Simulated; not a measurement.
Consider TaN.

The calculation's input:

```
crystal:
  lattice:
    - [3.0480019786, 0.0, 0.0]
    - [-1.5240009893, 2.6396471442, 0.0]
    - [0.0, 0.0, 4.918]
  atoms:
    - { symbol: Ta, position: [0.0, 0.0, 0.0] }
    - { symbol: Ta, position: [0.0, 0.0, 0.5] }
    - { symbol: "N", position: [0.3333333333, 0.6666666667, 0.25] }
    - { symbol: "N", position: [0.6666666667, 0.3333333333, 0.75] }
kpoints:
  mp_grid: { grid: [9, 9, 5] }
  band_path:
    path:
      - [0.0, 0.0, 0.0]
      - [0.5, 0.0, 0.0]
      - [0.3333333333, 0.3333333333, 0.0]
      - [0.0, 0.0, 0.0]
      - [0.0, 0.0, 0.5]
      - [0.5, 0.0, 0.5]
      - [0.3333333333, 0.3333333333, 0.5]
      - [0.0, 0.0, 0.5]
      - [0.5, 0.0, 0.5]
    npoints: 14
scf:
  occupations: { method: fermi_dirac, width: 0.01 }
hamiltonian:
  xc: pbesol
  pseudopotentials: { kind: paw }
output:
  forces: true
  stress: true
  eigenvalues: true
  efg: { contact_densities: true }
  populations: true
  bader: true
  dos: { projected: true, de: 0.2, e_range: [-14, 8] }
  write_density: true
  write_potential: true
  elf: true
  volumetric_format: npy
```

Command:

```sh
dft run input.yaml --threads 1 --pin off --max-ram 6144MiB --backend cpu --events-out ev --progress --plain --runs-dir out
```

Below, planes, directions and counts refer to the conventional cell (a = 3.05 Å, b = 3.05 Å, c = 4.92 Å, α = 90.00°, β = 90.00°, γ = 120.00°).

Space group P6₃/mmc; computed pressure about 49 GPa in this cell.

Computed with an electronic-structure code, DFT, PBEsol, PAW with the program's default frozen-core files, scalar-relativistic.

### What will maps of the valence pseudo-density and electron localisation function show?

Ta–N (2.15 Å): ρ at the midpoint is about 0.63 e/Å³; the ELF peaks at about 0.80 in the valence shell of N, 0.6 Å from its nucleus, and is about 0.15 at the midpoint; no shared electron pair shows on this line.
Ta–Ta (2.46 Å): ρ at the midpoint is about 0.61 e/Å³; the ELF is about 0.30 at the midpoint.

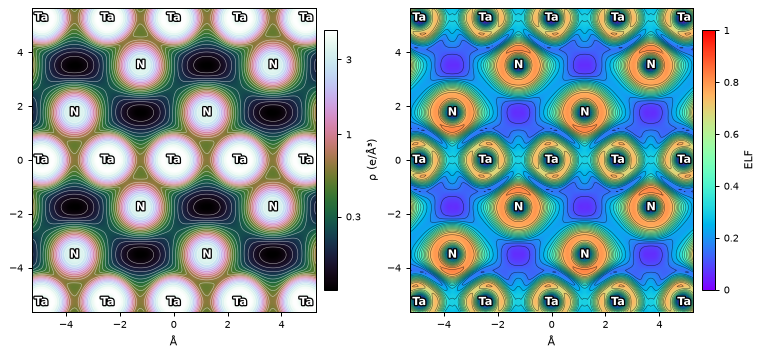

Computed valence pseudo-density and electron localisation function on the (110) plane of the conventional cell, in this order. 

Cost: the run behind this (4 atoms in its input) needed 47 s on one thread of Intel Xeon Platinum 8488C (Sapphire Rapids), with a peak memory of 0.44 GiB. The host was shared with other jobs. The program was a development build.
